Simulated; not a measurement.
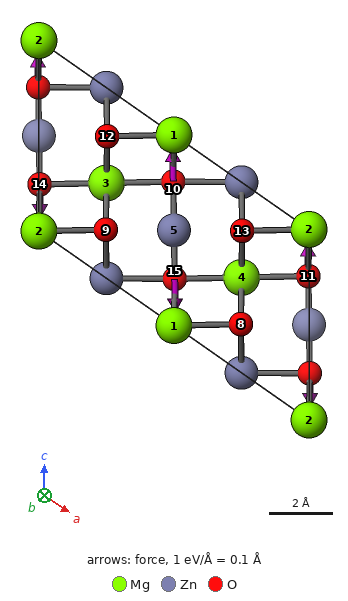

Starting geometry of a defect cell of composition Mg$_{4}$Zn$_{3}$O$_{8}$ (started half-way along a vacancy jump, in the symmetry of that start) with the computed forces as purple arrows. Style: ball-and-stick. Shown: the conventional cell (2 times the calculation's cell), along the b axis. Lengths and directions refer to the drawn axes.

Computed with an electronic-structure code, DFT PBE, scalar-relativistic, plane waves, PAW. Settings: plane-wave cutoff 420 eV; k-point mesh 6 × 6 × 6; occupations gaussian; smearing width 0.05 eV; no spin polarisation; atoms relaxed in a fixed cell; force threshold 0.02 eV/Å; at most 60 steps.

**Is this structure relaxed? If not, where do the atoms go?**

It isn't relaxed: the largest force vector, on O atoms, is 10.76 eV/Å. The final displacements follow the starting forces only in part (cosine between the two patterns 0.57). The largest moves, 0.30 Å, are those of Zn atoms. Largest moves by element: Zn 0.30 Å, O 0.30 Å, Mg 0.17 Å. The cell doesn't change. Among the contacts that change: O–Zn 2.168 → 2.658 Å, O–Zn 1.545 → 1.773 Å, O–Zn 2.168 → 1.965 Å, Mg–Zn 2.619 → 2.792 Å. Among the angles between lasting bonds that change: Mg–O–Zn 178.3° → 161.6°, O–Zn–O 180.0° → 163.7°, O–Zn–O 90.9° → 103.2°. Over 6 geometry steps the energy falls by 2.960 eV per cell of the calculation. The largest force component goes from 8.9 to 0.013 eV/Å. The run took 2.5 min on 4 threads of Arm Neoverse V1 (shared host), peak memory 1 GiB.

Limits of the set-up: the periodic images lie only 6.1 Å apart, so the values are limited by the cell's size.
